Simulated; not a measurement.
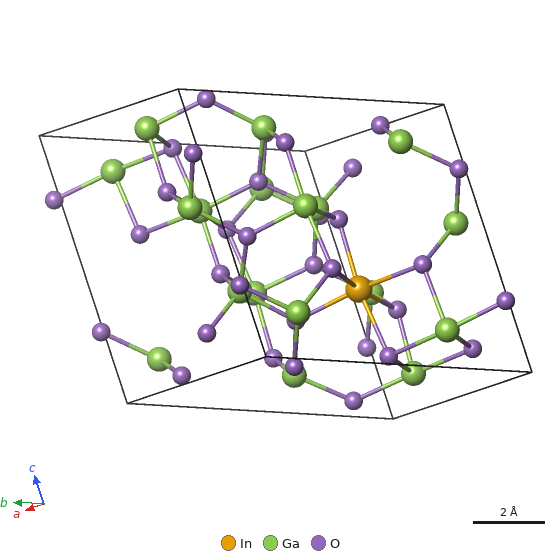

A ball-and-stick rendering, viewed from a general direction. The lines enclose the supercell; boundary atoms appear with their images. The host is Ga2O3, in a cell of 40 sites, and the cell is neutral.

Which defect is modelled here, and what are its neighbours?

Indium on a gallium site (a substitutional impurity). It is bonded to six O in a distorted octahedral arrangement at about 2.1 to 2.2 Å.

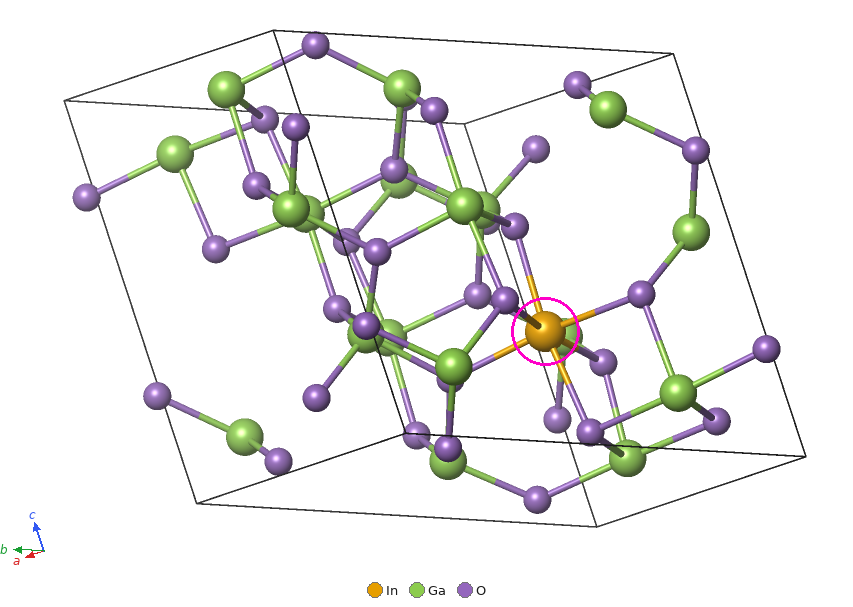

The same cell with a ring at the defect's site.

The atoms were relaxed in the host's cell with DFT PBEsol, scalar-relativistic, plane waves, PAW.

The PBEsol relaxation behind this (40 atoms in its input) took 1.8 min on 8 threads of Arm Neoverse N1, with a peak memory of 2 GiB. The machine was shared, and the program was a development build.
